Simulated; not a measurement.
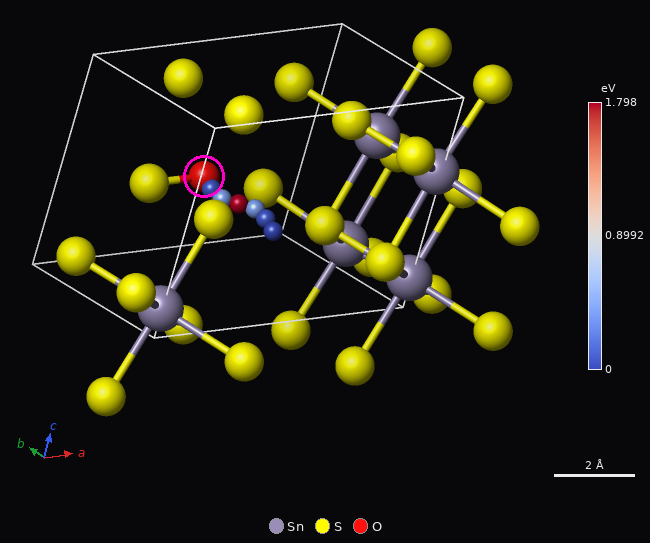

A search for the minimum-energy path of a defect cell of composition Sn₄S₈O (13 atoms in the cell) by the nudged elastic band. Images are numbered from 0 (start) to 6 (end). The start is drawn whole; smaller spheres mark the moving atoms (O) in the later images, joined by lines and coloured by the energy of the image relative to the start. Style: ball-and-stick. Shown: the simulation cell (origin moved), slightly off an axis. The moving atom is ringed, with any periodic copies. Bonds to atoms that aren't drawn are left out.

All numbers below come from an electronic-structure code, DFT PBE, scalar-relativistic, plane waves, PAW.

Input file:
```yaml
crystal:
  lattice:
    - [0.0, 0.0, 6.8276761428]
    - [-3.703124914, -6.4140004978, 0.0]
    - [7.406249828, 0.0, 0.0]
  atoms:
    - { symbol: Sn, position: [-0.0079601603, 0.5096943593, 0.0048814953] }
    - { symbol: Sn, position: [0.0030469987, 0.5000058227, 0.5000365377] }
    - { symbol: Sn, position: [-0.0078985206, -0.0048945446, 0.0049299603] }
    - { symbol: Sn, position: [-0.0079477907, -0.004901933, 0.4902539796] }
    - { symbol: S, position: [0.2021440334, 0.1666165321, 0.8333206086] }
    - { symbol: S, position: [0.2164733842, 0.1647871758, 0.332445724] }
    - { symbol: S, position: [0.2164681525, 0.6675684956, 0.8352445755] }
    - { symbol: S, position: [0.2164318249, 0.6675883602, 0.3323934898] }
    - { symbol: S, position: [0.7842929522, 0.3349564482, 0.1700257075] }
    - { symbol: S, position: [0.7842567293, 0.3349680201, 0.6650364298] }
    - { symbol: S, position: [0.7714417172, 0.8333275107, 0.1666793914] }
    - { symbol: S, position: [0.7842989321, 0.8299965481, 0.6650658695] }
    - { symbol: O, position: [0.4223478471, 0.1666306483, -0.166720314] }
basis:
  ecutwfc: 420
  xc_grid: 2
kpoints:
  mp_grid: { grid: [2, 2, 2], shift: [0.0, 0.0, 0.0] }
hamiltonian:
  xc: pbe
scf:
  occupations: { method: gaussian, width: 0.02 }
output:
  forces: true
neb:
  images: 5
  f_tol: 0.05
  max_iterations: 70
  order_check: false
  final_atoms:
    - { symbol: Sn, position: [-0.0030469987, 0.5000365377, 3.0715e-05] }
    - { symbol: Sn, position: [0.0079477907, 0.4902539796, 0.4951559126] }
    - { symbol: Sn, position: [0.0078985206, 0.0049299603, 0.0098245049] }
    - { symbol: Sn, position: [0.0079601603, 0.0048814953, 0.495187136] }
    - { symbol: S, position: [0.2157070478, 0.1700257075, 0.8350692593] }
    - { symbol: S, position: [0.2285582828, 0.1666793914, 0.3333518807] }
    - { symbol: S, position: [0.2157010679, 0.6650658695, 0.8350693214] }
    - { symbol: S, position: [0.2157432707, 0.6650364298, 0.3300684098] }
    - { symbol: S, position: [0.7835266158, 0.332445724, 0.1676585483] }
    - { symbol: S, position: [0.7835681751, 0.3323934898, 0.6648051295] }
    - { symbol: S, position: [0.7835318475, 0.8352445755, 0.1676760799] }
    - { symbol: S, position: [0.7978559666, 0.8333206086, 0.6667040765] }
    - { symbol: O, position: [0.5776521529, -0.166720314, -0.3333509623] }
```

Run as
```bash
dft run input.yaml --threads 4 --pin off --max-ram 10240MiB --backend cpu --events-out ev --progress --plain --runs-dir out
```

Describe the path and its energy.

Answer. The O atom travels furthest, 2.39 Å from end to end, along [1 −2 −1], on a path that bends up to 0.22 Å away from the straight line. At the highest image its nearest neighbour (S) is 1.96 Å away, against 1.50 Å at the start, and the surrounding atoms stand up to 0.30 Å off the mean of their end positions. Breaking: O–S (1.50 → 3.28 Å). Forming: O–S (3.28 → 1.50 Å). The two ends have the same energy, and the highest point, image 3, lies 1.80 eV above the start. The band is converged.

Limits of the set-up: the periodic images lie only 6.8 Å apart, so the values are limited by the cell's size.

Cost: 2.2 min on 4 threads of Intel(R) Xeon(R) Platinum 8259CL CPU @ 2.50GHz (Skylake/Cascade Lake), on a shared host, peak memory 1.4 GiB.
